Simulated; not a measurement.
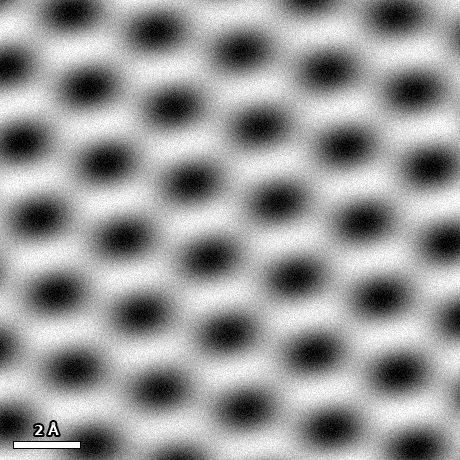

Phase-contrast TEM-like image of Pd (P6_3/mmc, No. 194) along [201]. Simulated in the weak-phase-object approximation with neutral-atom potentials: 300 kV, Cs = 1.20 mm, defocus −583 Å (negative is underfocus), defocus spread 40 Å, aperture 0.49 1/Å. Shot noise was added. Structure used: the geometry relaxed with DFT r2SCAN, scalar-relativistic, plane waves, PAW.

What point resolution do these settings give, and which lattice spacings pass?

Answer. About 2.0 Å (0.66 |Cs|^(1/4) λ^(3/4) with λ = 0.0197 Å). The spacings that carry visible contrast are {100} at 2.39 Å, {102} at 2.11 Å. Columns 0.80 Å apart are closer than that and merge.

Do the atom columns appear dark or bright, and why?

Answer. Dark. With positive Cs and underfocus sin χ is negative over the pass band, so the strongest columns (Pd) come out darker than the background.

The r2SCAN cell relaxation behind this (4 atoms in its input) needed 2.5 min of wall time on one thread (processor not recorded). The program was a development build.
